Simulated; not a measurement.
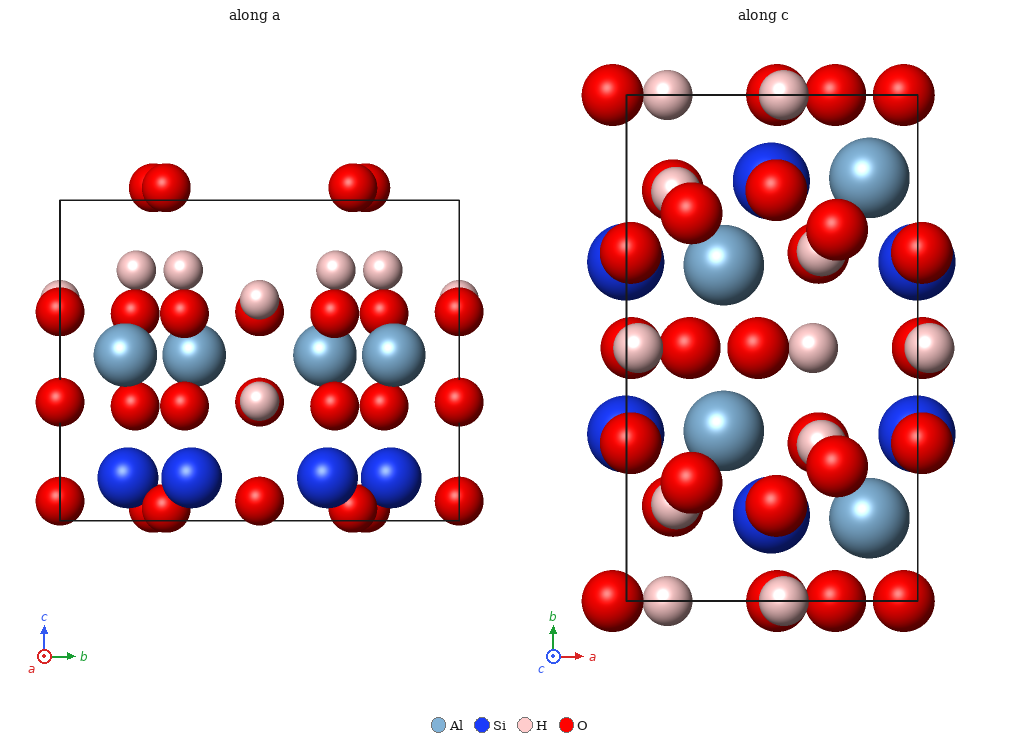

The image is a spheres-only drawing of a crystal, viewed along the a axis and along the c axis. The frame is the conventional unit cell; atoms at its boundary are shown with their periodic copies.

Al$_{2}$Si$_{2}$H$_{4}$O$_{9}$, space group Cm (No. 8), a = 5.17 Å, b = 8.96 Å, c = 7.21 Å, α = 90.00°, β = 93.69°, γ = 90.00°.

Theory: DFT, PBE-D3(BJ), plane waves, PAW. Numerical settings: E_cut = 420 eV, k-points about 0.23 Å⁻¹ apart, Fermi-Dirac smearing of 0.02 eV, no spin polarisation.

Question: Predict the gap.

Answer: An insulator at this level, with a gap of 5.17 eV, indirect; the smallest direct gap is 5.27 eV.

The cell started as a structure listed in the Materials Project. This is the structure after a relaxation with DFT, PBE-D3(BJ), plane waves, PAW.

The PBE-D3(BJ) relaxation behind this (17 atoms in its input) took 22 s of wall time on one NVIDIA H100 GPU, with 2 threads of AMD EPYC 7R13 (Zen 3). The host was shared, and the program was a development build.
